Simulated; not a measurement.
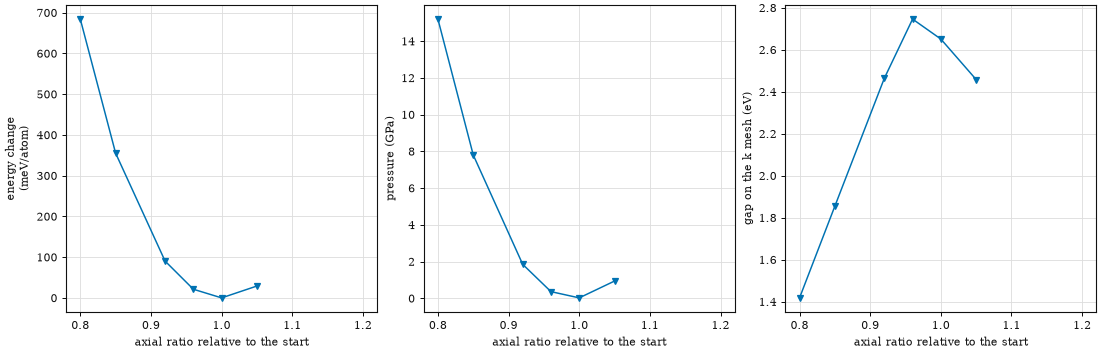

The figure shows the energy change, pressure and gap on the k mesh against relative axial ratio for SiC, space group P6_3mc (No. 186).

Structure:
```
CELL_PARAMETERS angstrom
3.07520 0.00000 0.00000
-1.53760 2.66320 0.00000
0.00000 0.00000 5.04817
ATOMIC_POSITIONS crystal
Si 0.33333 0.66667 0.00460
Si 0.66667 0.33333 0.50460
C 0.33333 0.66667 0.38040
C 0.66667 0.33333 0.88040
```

Calculation: deformation of a crystal at fixed volume, lengths along the axis scaled against those across it, fractional coordinates fixed, by plane-wave density functional theory with PAW datasets, free energies less that of the undisturbed cell, pressure positive in compression; scalar-relativistic. Level: r2SCAN, no spin polarisation.

```json
{"setting": "wave cutoff", "value": "500 eV"}
{"setting": "k mesh", "value": "12×12×6"}
{"setting": "occupations", "value": "Gaussian"}
{"setting": "smearing width", "value": "0.05 eV"}
{"setting": "k shift", "value": "(0, 0, 0) (mesh steps)"}
{"setting": "start", "value": "relaxed"}
{"setting": "path", "value": "axial"}
{"setting": "axis direction", "value": "(0, 0, 1) (Cartesian unit vector)"}
```

The points at relative axial ratio 1.10 and 1.20 are left out of the plot. What values does the calculation give there?

```tsv
axial ratio relative to the start	energy change (meV/atom)	pressure (GPa)	gap on the k mesh (eV)
1.10	109	3.1	2.266
1.20	381	10.0	1.866
```

Note: the atomic fractions, and in a volume scan the shape, are frozen while scaling, which makes layered, chain and framework solids too stiff.

Time and hardware: 8 of the runs behind this (r2SCAN single point; inputs of 4 atoms) took 13 to 17 s of wall time each (median 14 s), on one thread of Intel Xeon at 2.5 GHz (Skylake/Cascade Lake). Launch command: `dft run input.yaml --threads 1 --pin off --max-ram 2560MiB --backend cpu --events-out ev --progress --plain --runs-dir out`. The hosts were shared with other jobs. The program was a development build.
